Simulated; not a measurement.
**Cu$_{3}$Sn: densities and their changes**

Space group Fm-3m. The cell comes from a database of computed structures, not from a measurement.

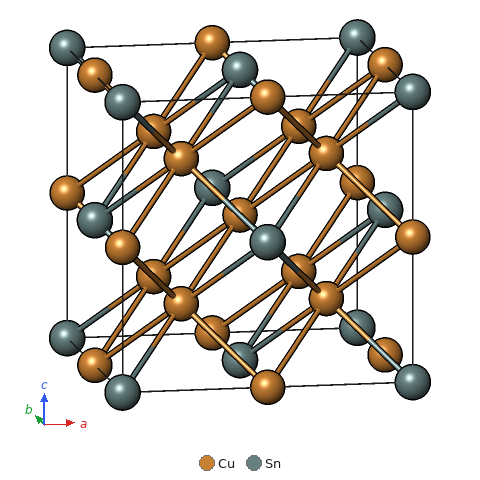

The conventional cell.

```
Cu Sn
1.0
     6.16605    0.00000    0.00000
     0.00000    6.16605    0.00000
     0.00000    0.00000    6.16605
Cu Sn
12 4
Direct
  0.50000 0.00000 0.00000
  0.00000 0.50000 0.00000
  0.00000 0.00000 0.50000
  0.50000 0.50000 0.50000
  0.75000 0.25000 0.25000
  0.25000 0.75000 0.25000
  0.25000 0.25000 0.75000
  0.75000 0.75000 0.75000
  0.25000 0.25000 0.25000
  0.75000 0.75000 0.25000
  0.75000 0.25000 0.75000
  0.25000 0.75000 0.75000
  0.00000 0.00000 0.00000
  0.50000 0.50000 0.00000
  0.50000 0.00000 0.50000
  0.00000 0.50000 0.50000
```

The calculation used DFT PBE, scalar-relativistic, plane waves, PAW.

Core electrons are frozen (PAW), so the maps are meaningful between the atoms, not at the nuclei.

Part 1: Bonding charge

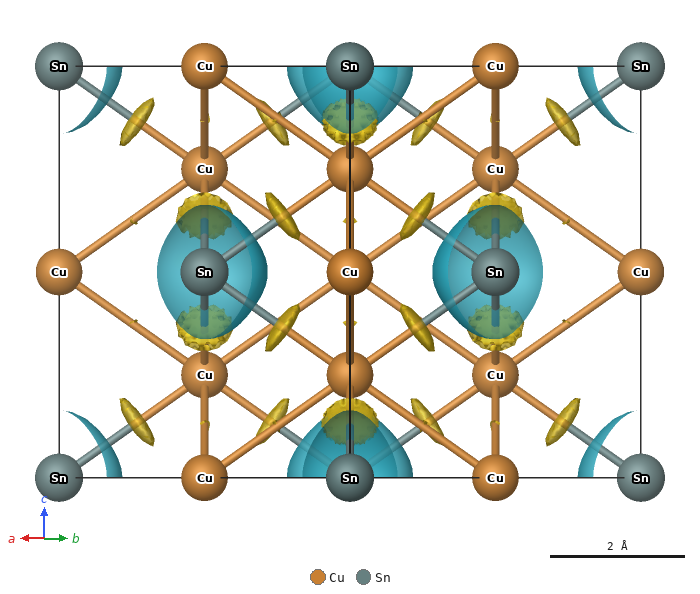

Deformation density (self-consistent density less superposed neutral spherical atoms): yellow surfaces at +0.03 and cyan ones at −0.03 e/Å³, in the conventional cell seen along [110] (the regions close to the nuclei are left out). Cores are masked to 0.9 Å (Cu) and 0.9 Å (Sn).

Describe the bonding charge.

Answer. Cu–Cu (2.67 Å): Δρ is +0.03 e/Å³ at the midpoint.
Cu–Sn (2.67 Å): Δρ is +0.03 e/Å³ at the midpoint.
Over the whole cell, outside the masked cores, the largest gain, 0.03 e/Å³, lies 1.2 Å from a copper nucleus and 1.5 Å from a tin one, and the largest loss lies at the edge of the masked core of Sn.
In all about 0.22 e an atom is rearranged against the free atoms.
Bader charges: Cu −0.11 to 0.00 and Sn +0.23 e. Among metals such charges hang on how the charge between the atoms is shared out.

Part 2: Change of volume

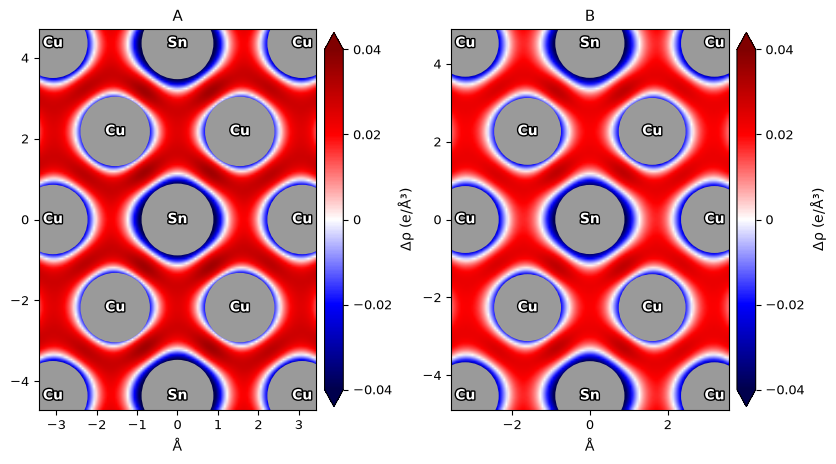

Cu$_{3}$Sn: deformation density on the (110) plane of the conventional cell at two volumes, with the same fractional coordinates and one colour scale. Grey discs cover the cores.

Which panel is the larger cell, by how much, and what changes?

Answer. B is the larger cell: B has 112 % of the volume of A. From A to B, Cu–Cu goes from 2.67 to 2.77 Å, and Δρ at its midpoint from +0.030 to +0.026 e/Å³. From A to B, Cu–Sn goes from 2.67 to 2.77 Å, and Δρ at its midpoint from +0.032 to +0.028 e/Å³. The pressure is 0.1 GPa in A and −9.1 GPa in B. The rearranged charge is 0.22 e an atom in A and 0.21 e in B.

Part 3: Moving an atom

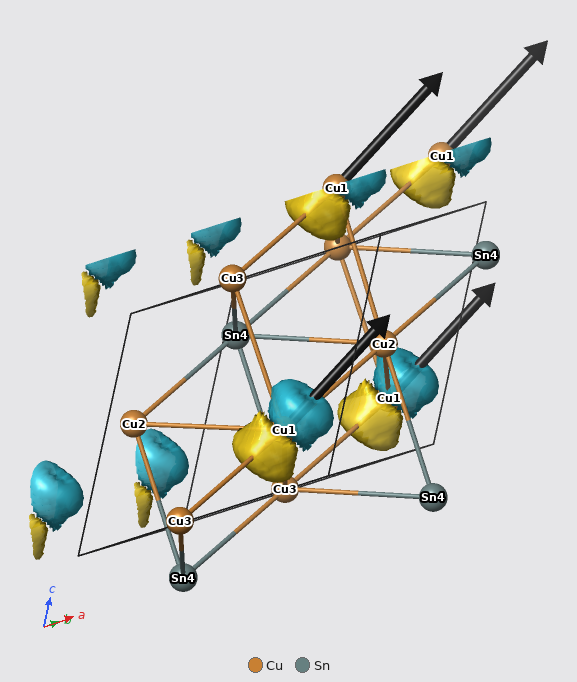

Cu1 was moved by 0.05 Å roughly along [1 0 1] in the axes of the cell drawn (arrow, not to scale). Change of the density less the rigid motion of the neutral atom's own density: yellow surfaces at +0.005 and cyan ones at −0.005 e/Å³, in the cell of the calculation (origin moved) seen slightly off an axis.

Describe the electronic response.

Answer. About 0.03 e is rearranged in the cell. Outside the cores the largest gain lies at the edge of the masked core of Cu, and the largest loss lies there too, on other sides.

How much does the computed force on the atom change?

Answer. The force on it changes by 0.12 eV/Å along the move, against it: a stiffness of about 2.5 eV/Å² for this sublattice shift.

Part 4: Taking out a sublattice

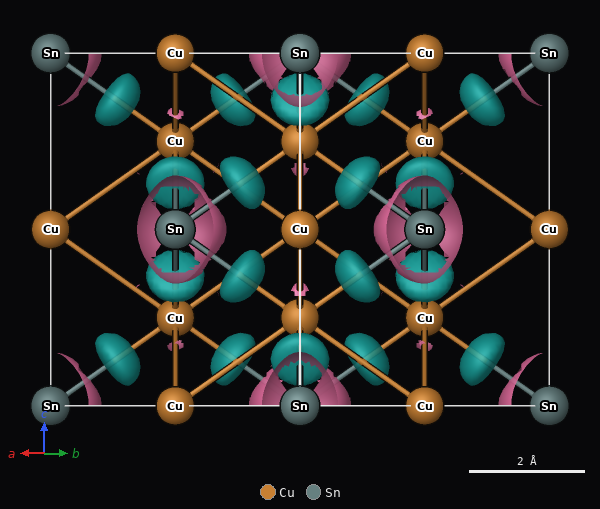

Density of the crystal less the densities of its Cu sublattice and of the rest (Sn), each computed alone with the atoms in place (the rest without spin, the Cu sublattice with): teal surfaces at +0.03 and pink ones at −0.03 e/Å³, in the conventional cell seen along [110] (the regions close to the nuclei are left out). Cores are masked to 0.9 Å (Cu) and 0.9 Å (Sn).

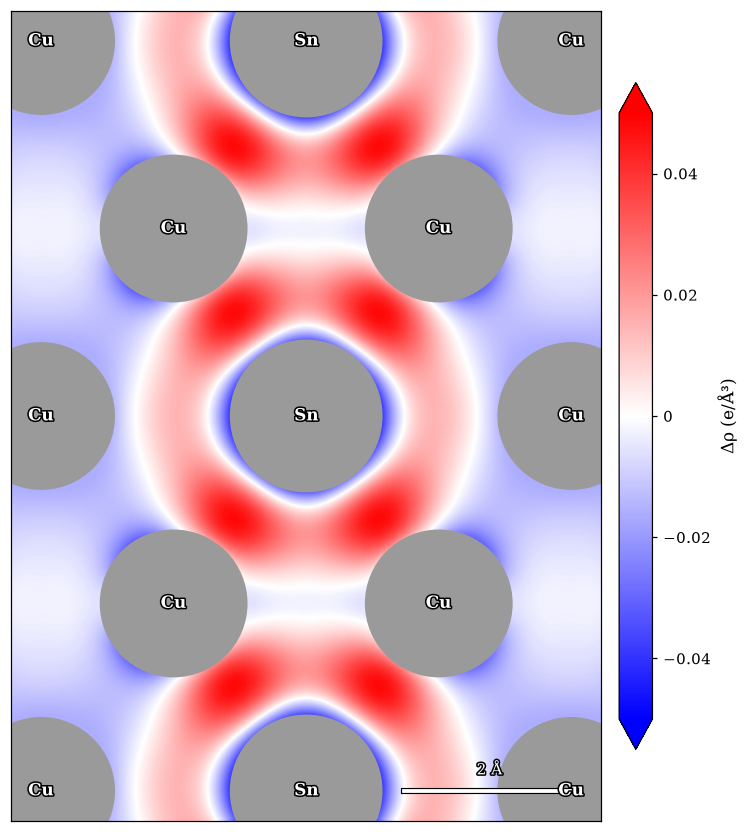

Also shown: a map on the (110) plane of the conventional cell, with grey discs over the atomic cores.

Which way does charge flow, and where does it go?

Answer. Over the whole cell, outside the masked cores, the largest gain, 0.05 e/Å³, lies 1.2 Å from a copper nucleus and 1.5 Å from a tin one, and the largest loss lies at the edge of the masked core of Sn. About 0.2 e is rearranged for each Cu atom. By Bader's partition Cu carries −0.08 e, so little net charge passes. Among metals such charges hang on how the charge between the atoms is shared out.

How much energy binds the Cu sublattice to the rest, with both frozen?

Answer. E(crystal) − E(Cu sublattice) − E(rest) is −1.0 eV for each Cu atom (negative: bound). The references are the frozen sublattices, not the elements, so this isn't a formation energy. A moment in a sublattice run without spin would make it less negative.

Part 5: Putting it together

The two pressures give a mean stiffness −ΔP/Δln V of about 81 GPa over this range, with the atoms held at their fractional positions.

Run times: 5 timed runs behind this took 4 s to 2.7 min of wall time each (median 34 s), on 2 threads of Arm Neoverse N1. Launch command: `dft run input.yaml --threads 2 --pin off --max-ram 4096MiB --backend cpu --events-out ev --progress --plain --runs-dir out`. The hosts were shared with other jobs. The program was a development build.
